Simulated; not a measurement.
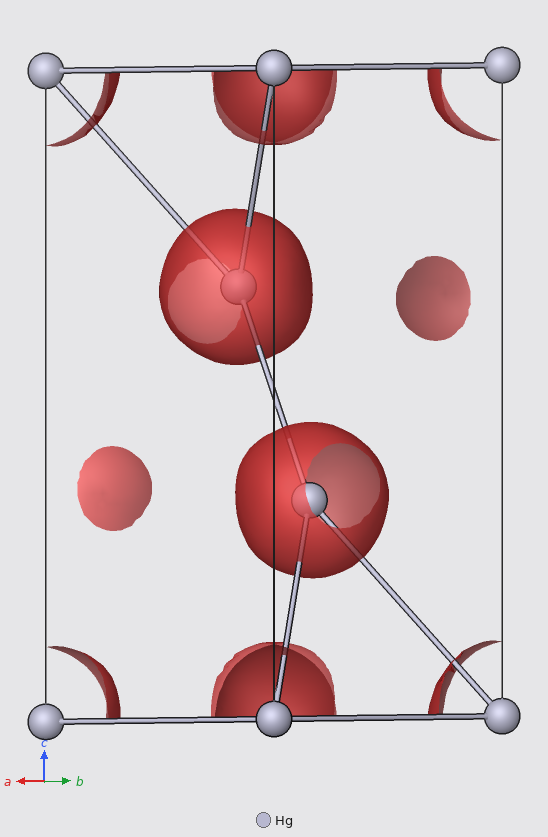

*Hg. Deformation density (self-consistent density less superposed neutral spherical atoms): red surfaces at −0.015, none at +0.015 e/Å³, in the conventional cell seen along [110] (the regions close to the nuclei are left out). Cores are masked to 0.9 Å (Hg).*

Space group P-1. The cell comes from a database of computed structures, not from a measurement.

Level of theory: DFT PBE, scalar-relativistic, plane waves, PAW.

The plotted fields are those of the smooth pseudo-waves, so they aren't physical inside the PAW spheres.

```xyz
3
Lattice="3.3206 0.0000 0.0000 -1.4721 3.0761 0.0000 -0.9583 -1.3973 8.1206" Properties=species:S:1:pos:R:3 pbc="T T T"
Hg    0.5333    1.8122    2.7225
Hg    0.3568   -0.1334    5.3981
Hg    0.0000    0.0000    0.0000
```

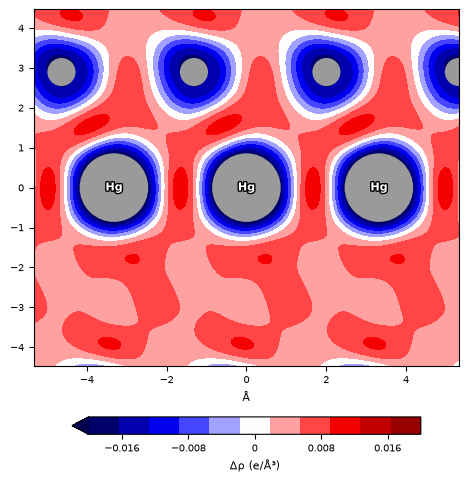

The same field as a map on the (010) plane of the conventional cell, with grey discs over the atomic cores.

What does the deformation density say about the bonding?

Hg–Hg (3.28 Å): Δρ is +0.013 e/Å³ at the midpoint. Over the whole cell, outside the masked cores, the largest gain, 0.013 e/Å³, lies 1.6 Å from a mercury nucleus, and the largest loss lies at the edge of the masked core of Hg. The rearranged charge, half the integral of |Δρ|, is about 0.10 e an atom.

Cost: the run behind this (3 atoms in its input) took 1.7 min (wall time) on one thread of Arm Neoverse N1, with a peak memory of 0.72 GiB. Command: `dft run input.yaml --threads 1 --pin off --max-ram 2560MiB --backend cpu --events-out ev --progress --plain --runs-dir out`. The host was shared with other jobs. The program was a development build.
